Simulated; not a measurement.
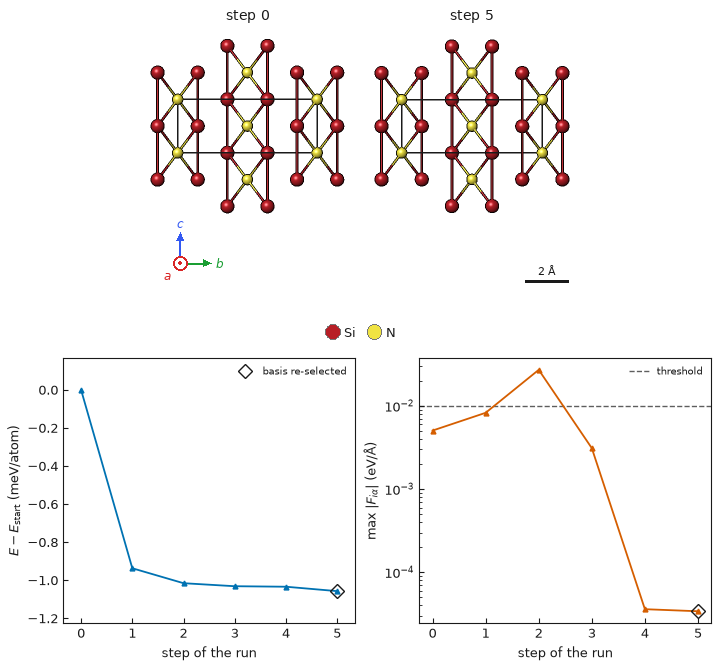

First and last geometry of a relaxation of solid Si2N (a generated structure, set up in P4_2/mnm), with the history of the run. The picture is a ball-and-stick view of the cell of the calculation, seen along the a axis.

Case: Hf → Si on all its sites, cell and atoms relaxed.

Level of theory: DFT r2SCAN, scalar-relativistic, plane waves, PAW.

The input:
```yaml
crystal:
  lattice:
    - [6.6372554736, 0.0, 0.0]
    - [0.0, 6.6372554736, 0.0]
    - [0.0, 0.0, 2.5457276446]
  atoms:
    - { symbol: Si, position: [0.3561680164, 0.3561680164, 0.0] }
    - { symbol: Si, position: [0.6438319836, 0.6438319836, 0.0] }
    - { symbol: Si, position: [0.8561680164, 0.1438319836, 0.5] }
    - { symbol: Si, position: [0.1438319836, 0.8561680164, 0.5] }
    - { symbol: "N", position: [0.0, 0.0, 0.0] }
    - { symbol: "N", position: [0.5, 0.5, 0.5] }
basis:
  ecutwfc: 500
kpoints:
  mp_grid: { grid: [6, 6, 14] }
hamiltonian:
  xc: r2scan
scf:
  occupations: { method: gaussian, width: 0.1 }
output:
  forces: true
  stress: true
  eigenvalues: true
relax:
  adjacent_minimum: "off"
  f_tol: 0.01
  max_steps: 60
  cell: { stress_tol: 0.1 }
```

Run as
```bash
dft run input.yaml --threads 1 --pin off --max-ram 2560MiB --backend cpu --events-out ev --progress --plain --runs-dir out
```

> Did the run converge, and what did it change?

It converged. The largest moves relative to the cell, 0.009 Å, are those of Si1, Si2, Si3 and Si4. Si1 goes along [1 1 0]. N stays in place. The volume changes by +1.1 %, with a = b 6.637 → 6.694 Å (+0.9 %), c 2.546 → 2.531 Å (−0.6 %). Among the contacts that change: Si1–Si1 2.546 → 2.531 Å. The space group stays P4_2/mnm (No. 136). After 4 accepted moves (5 points after the start) the energy has fallen by 1.1 meV per atom. Largest force component: 0.005 eV/Å at the start, under 0.0001 eV/Å at the end. Pressure: −0.39 GPa at the start and 0.00 GPa at the end. At 1 point the geometry stayed and the basis and grid were re-selected for the new cell (energy shift of less than 0.05 meV per atom at most each time).

```json
{"step": "0", "E − E(0), meV/atom": "0.00", "largest force component, eV/Å": "0.0050", "pressure, GPa": "-0.39", "volume, Å³/atom": "18.691", "note": ""}
{"step": "1", "E − E(0), meV/atom": "-0.94", "largest force component, eV/Å": "0.0083", "pressure, GPa": "-0.27", "volume, Å³/atom": "19.031", "note": ""}
{"step": "2", "E − E(0), meV/atom": "-1.01", "largest force component, eV/Å": "0.0271", "pressure, GPa": "-0.10", "volume, Å³/atom": "18.898", "note": ""}
{"step": "3", "E − E(0), meV/atom": "-1.03", "largest force component, eV/Å": "0.0031", "pressure, GPa": "0.06", "volume, Å³/atom": "18.886", "note": ""}
{"step": "4", "E − E(0), meV/atom": "-1.03", "largest force component, eV/Å": "0.0000", "pressure, GPa": "0.00", "volume, Å³/atom": "18.897", "note": ""}
{"step": "5", "E − E(0), meV/atom": "-1.06", "largest force component, eV/Å": "0.0000", "pressure, GPa": "0.00", "volume, Å³/atom": "18.897", "note": "same geometry, new basis"}
```

Limits of the set-up: without a dispersion correction the spacing of layers or molecules that only dispersion holds together is unreliable.

Run time: the r2SCAN cell relaxation behind this (6 atoms in its input) needed 2.2 min on one thread of Intel Xeon at 2.7 GHz, with a peak memory of 0.71 GiB. The host was shared with other jobs. The program was a development build.
